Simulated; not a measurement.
A series of calculations on HW5S10

### Relaxation

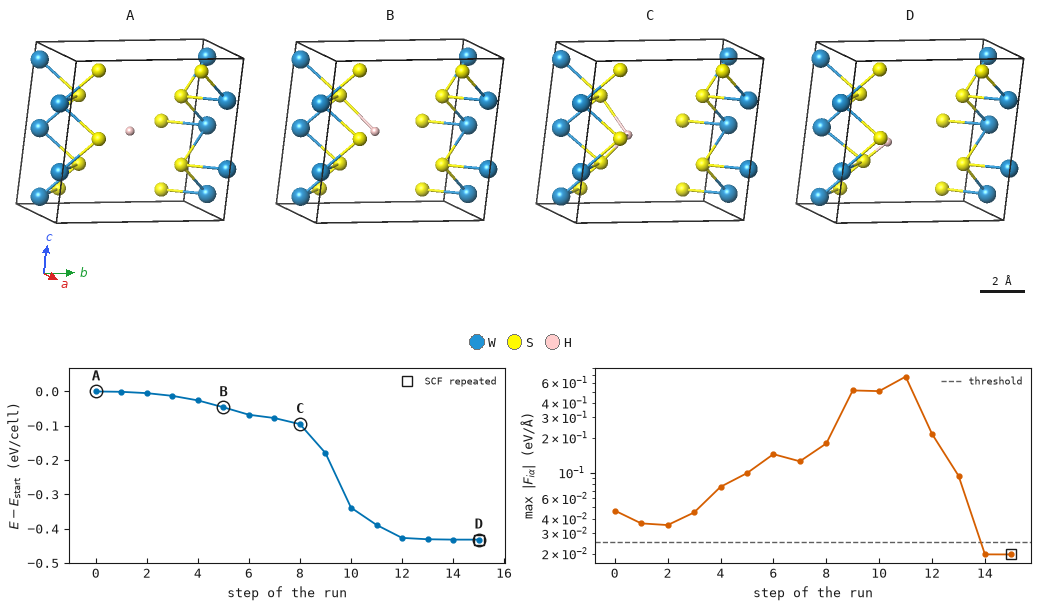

Frames of a relaxation of a defect cell of composition HW$_{5}$S$_{10}$, marked on the history of the run. Style: ball-and-stick. Shown: the cell of the calculation (origin shifted), slightly off an axis.

Case: H interstitial, charge +0, atoms relaxed at the host's cell.

Method: DFT PBE, scalar-relativistic, plane waves, PAW. Settings: plane-wave cutoff 420 eV; k-point mesh 4 × 3 × 4; occupations gaussian; smearing width 0.01 eV; collinear spin; atoms relaxed in a fixed cell; force threshold 0.025 eV/Å; at most 45 steps.

> Describe the path.

The H atom moves most: 1.15 Å along [0 −2 −1]. By element the largest moves are H 1.15 Å, S 0.25 Å, W 0.10 Å. The lattice vectors keep their values. Among the contacts that change: H–S 2.813 → 1.433 Å, S–W 2.420 → 2.672 Å, W–W 3.188 → 3.230 Å, W–W 3.188 → 3.156 Å. New near contacts form, among them: H–S (2.81 → 1.43 Å). Among the angles between lasting bonds that change: W–S–W 82.4° → 78.0°, S–W–S 82.4° → 79.0°, S–W–S 135.3° → 138.1°. After 14 accepted moves (15 points after the start) the energy has fallen by 0.432 eV per cell of the calculation. Largest force component: 0.047 eV/Å at the start, 0.02 eV/Å at the end. 1 step only repeated the SCF at the same geometry. Cost: 13 min on 4 threads of Intel(R) Xeon(R) Platinum 8259CL CPU @ 2.50GHz (Skylake/Cascade Lake), on a shared host, peak memory 1.7 GiB. From step 0 to 5: the H atom moves most (0.72 Å), energy −46.1 meV per cell of the calculation. From step 5 to 8: the H atom moves most (0.38 Å), energy −49.1 meV per cell of the calculation. From step 8 to 15: the H atom moves most (0.53 Å), energy −0.336 eV per cell of the calculation.

Limits of the set-up: the periodic images lie only 5.5 Å apart, so the values are limited by the cell's size.

### Relaxation

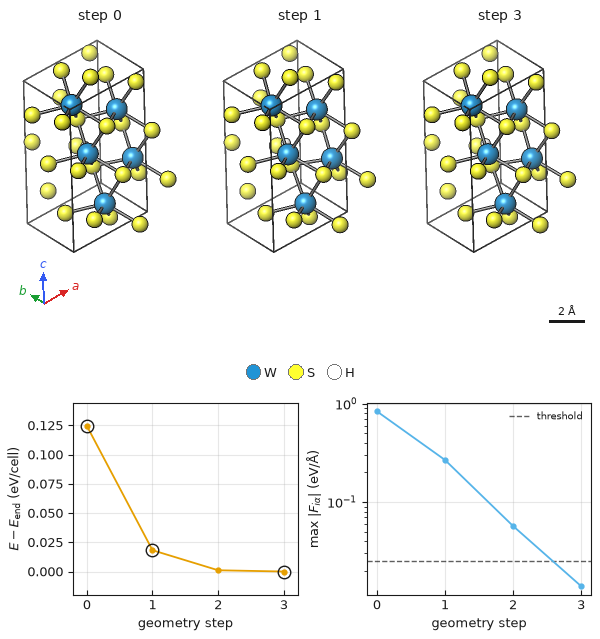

Frames of a relaxation of a defect cell of composition HW5S10 (cell charge −1), marked on the history of the run. The picture is a ball-and-stick view of the cell of the calculation (origin shifted), seen slightly off an axis.

Case: H interstitial, charge -1, atoms relaxed at the host's cell.

Level of theory: DFT PBE, scalar-relativistic, plane waves, PAW.

The input:
```yaml
crystal:
  lattice:
    - [-4.7816209852, 2.760670163, 0.0]
    - [-1.5938736617, 0.9202233877, 7.4744493329]
    - [1.5938736617, 8.2820104889, 0.0]
  atoms:
    - { symbol: W, position: [0.9986548456, 0.0138007527, 1.004182374] }
    - { symbol: W, position: [0.3995893238, 0.0092933536, 0.203138221] }
    - { symbol: W, position: [0.7958327117, 0.0076754854, 0.4044682577] }
    - { symbol: W, position: [0.2001087345, 0.0016575488, 0.5990940423] }
    - { symbol: W, position: [0.5988571081, 0.0142678401, 0.8040204811] }
    - { symbol: S, position: [0.5940821256, 0.222419197, 1.005687659] }
    - { symbol: S, position: [0.9937217696, 0.2193602402, 0.2072515656] }
    - { symbol: S, position: [0.3934508894, 0.2178565868, 0.4055883735] }
    - { symbol: S, position: [0.8010084909, 0.2187405732, 0.6015742303] }
    - { symbol: S, position: [0.1944841409, 0.2383724424, 0.8163752007] }
    - { symbol: S, position: [0.7370264278, 0.8016988315, 1.0014130461] }
    - { symbol: S, position: [0.134861009, 0.8000461172, 0.2019090748] }
    - { symbol: S, position: [0.5371019694, 0.79486118, 0.400257228] }
    - { symbol: S, position: [0.9313107014, 0.7968408982, 0.6039559684] }
    - { symbol: S, position: [0.3349738599, 0.8039561375, 0.8042273178] }
    - { symbol: H, position: [0.1864358924, 0.3696528154, 0.9306069597] }
  host:
    lattice:
      - [1.5938736617, 0.9202233877, 7.4744493329]
      - [-1.5938736617, 0.9202233877, 7.4744493329]
      - [0.0, -1.8404467753, 7.4744493329]
    atoms:
      - { symbol: W, position: [0.0006774492, 0.0006774492, 0.0006774492] }
      - { symbol: S, position: [0.4040742707, 0.4040742707, 0.4040742707] }
      - { symbol: S, position: [0.2639482801, 0.2639482801, 0.2639482801] }
total_charge: -1
basis:
  ecutwfc: 420
  xc_grid: 2
kpoints:
  mp_grid: { grid: [4, 3, 4], shift: [0.0, 0.0, 0.0] }
hamiltonian:
  xc: pbe
scf:
  occupations: { method: gaussian, width: 0.01 }
output:
  forces: true
  stress: false
  eigenvalues: true
  charged_corrections:
    defect_position: [0.175, 0.5, 0.99375]
    epsilon: [[11.5894, 0.0, 0.0], [0.0, 11.5894, 0.0], [0.0, 0.0, 3.2072]]
relax:
  adjacent_minimum: "off"
  f_tol: 0.025
  max_steps: 45
```

Run as
```bash
dft run input.yaml --threads 4 --pin off --max-ram 10240MiB --backend cpu --events-out ev --progress --plain --runs-dir out
```

Question: Describe the path.

Answer: H16 moves most: 0.17 Å along [1 0 3]. By element the largest moves are H 0.17 Å, S 0.11 Å, W 0.06 Å. The cell doesn't change. Among the contacts that change: W4–S10 2.672 → 2.818 Å, W1–W5 3.190 → 3.118 Å, W4–W5 3.235 → 3.185 Å, W1–W5 (another image) 3.187 → 3.233 Å. Bond angles that change, for instance: S10–W5–S15 83.6° → 87.8°, W1–S10–W4 78.0° → 74.1°, W4–S10–H16 178.2° → 174.7°. After 3 geometry steps the energy has fallen by 0.125 eV per cell of the calculation. The largest force component goes from 0.84 to 0.014 eV/Å. Cost: 67 s on 4 threads of Intel(R) Xeon(R) Platinum 8259CL CPU @ 2.50GHz (Skylake/Cascade Lake), on a shared host, peak memory 1.3 GiB. From step 0 to 1: H16 moves most (0.19 Å), energy −0.106 eV per cell of the calculation. From step 1 to 3: S15 moves most (0.03 Å), energy −18.2 meV per cell of the calculation.

```
step  E − E(0), meV/atom  largest force component, eV/Å
   0                0.00                         0.8373
   1               -6.65                         0.2683
   2               -7.72                         0.0572
   3               -7.79                         0.0140
```

Limits of the set-up: the periodic images lie only 5.5 Å apart, so the values are limited by the cell's size; the cell is charged, on a uniform background, and energies carry no finite-size correction.

### Defect

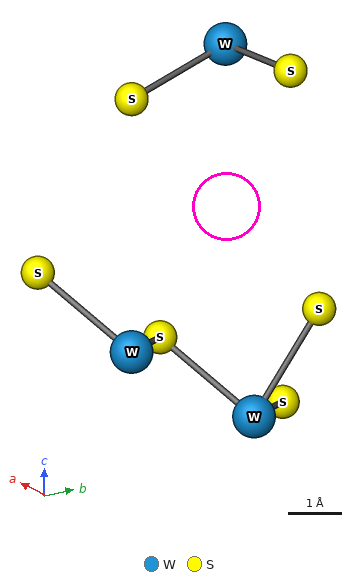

Perfect WS₂. Style: ball-and-stick. Shown: the atoms within 4.3 Å of one point, in a slice 5.0 Å thick across the line of sight, from a free direction.

These are results of an electronic-structure code, DFT PBE, scalar-relativistic, plane waves, PAW, not measurements. Set-up: plane-wave cutoff 420 eV; k-point mesh 4 × 3 × 4; occupations gaussian; smearing width 0.01 eV; collinear spin. The cell is small and the k-mesh coarse, so the numbers are rough. The axes drawn are those of the host's conventional cell.

An extra hydrogen atom is put between the host's atoms (an interstitial) at the ringed place, in charge state 0. The supercell has 15 sites, and the atoms are relaxed at the host's cell.

> How do the neighbours respond?

The H atom starts with 6 S at 2.81 to 2.87 Å around its place and ends with 1 S at 1.43 Å. Of the host's atoms, a sulfur atom moves furthest from its site, by 0.19 Å. The H atom itself moves about 1.21 Å from where it was put, the exact value depending on how a shift of the host is counted. The cell's net moment is 1.00 μB. Relaxing the atoms from the host's sites lowers the energy by 0.43 eV. At a tolerance of 0.02 Å the relaxed supercell has space group P1.

The relaxed defect, seen from the same direction:

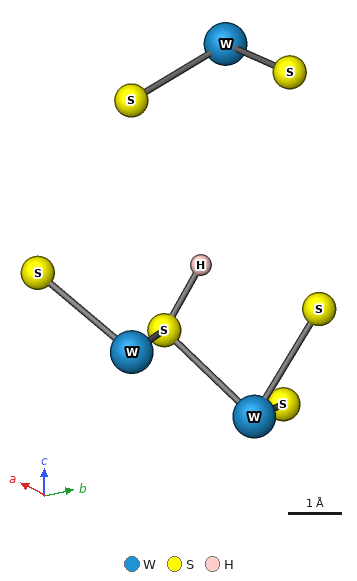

Limits of the set-up: without a dispersion correction the spacing of layers or molecules that only dispersion holds together is unreliable.
